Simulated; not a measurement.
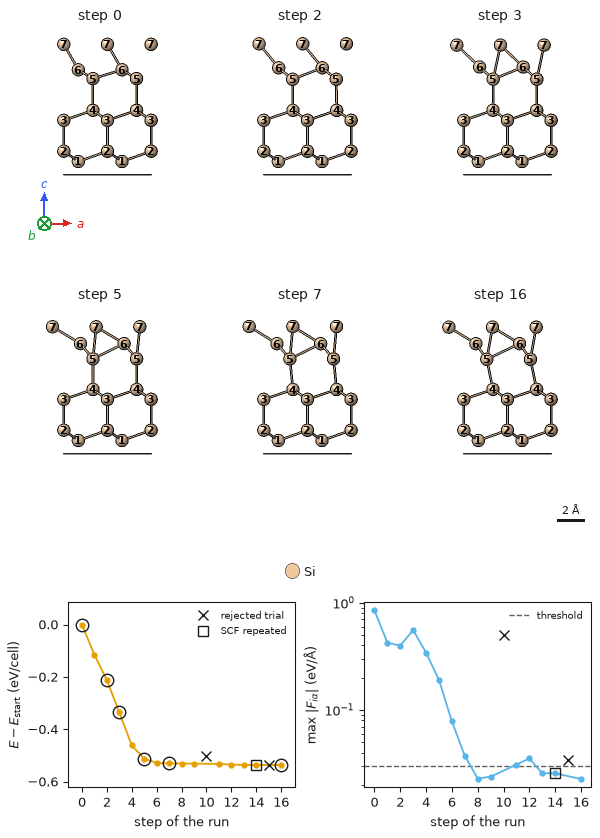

Frames of a constrained relaxation of a slab of composition Si (cut from the Fd-3m phase), marked on the history of the run. A ball-and-stick model of the 2 × 2 repeat of the cell, outlined in the plane, without the vacuum, seen along the b axis.

Case: Si put at a bridge Si-Si site. The slab is the (1 1 1) face of Si with Si on it. 3 atoms are held fixed.

Computed with an electronic-structure code, DFT PBEsol, scalar-relativistic, plane waves, PAW. (plane-wave cutoff 420 eV; k-point mesh 9 × 9 × 1; occupations gaussian; smearing width 0.05 eV; collinear spin; dipole correction; atoms relaxed in a fixed cell; force threshold 0.03 eV/Å; at most 70 steps)

### What happens along the run?

After 13 accepted moves (16 points after the start) the energy has fallen by 0.537 eV per cell of the calculation. Largest force component: 0.85 eV/Å at the start, 0.023 eV/Å at the end. The line search rejected the trial steps at points 10, 15 of the run, counted from 0. 1 step only repeated the SCF at the same geometry. The forces were under the threshold at step 8, but the run went on from there. Si7 moves most: 1.18 Å at 76° to the normal (−c side). The cell stays as it was. Among the contacts that change: Si6–Si7 3.518 → 2.622 Å, Si5–Si6 2.318 → 2.767 Å, Si5–Si7 2.840 → 2.489 Å, Si6–Si7 (another image) 2.235 → 2.414 Å. Bond angles that change, for instance: Si5–Si6–Si7 77.1° → 56.9°, Si4–Si5–Si6 106.9° → 123.7°, Si6–Si5–Si6 111.9° → 95.6°. Cost: 19 min on 1 thread of Intel(R) Xeon(R) Processor @ 2.70GHz, on a shared host, peak memory 0.74 GiB. From step 0 to 2: Si7 moves most (0.36 Å), energy −0.212 eV per cell of the calculation. From step 2 to 3: Si7 moves most (0.20 Å), energy −0.123 eV per cell of the calculation. From step 3 to 5: Si7 moves most (0.38 Å), energy −0.177 eV per cell of the calculation. From step 5 to 7: Si6 moves most (0.27 Å), energy −18.1 meV per cell of the calculation. From step 7 to 16: Si5 moves most (0.24 Å), energy −5.9 meV per cell of the calculation.

Limits of the set-up: the periodic images lie only 3.8 Å apart, so the values are limited by the cell's size.
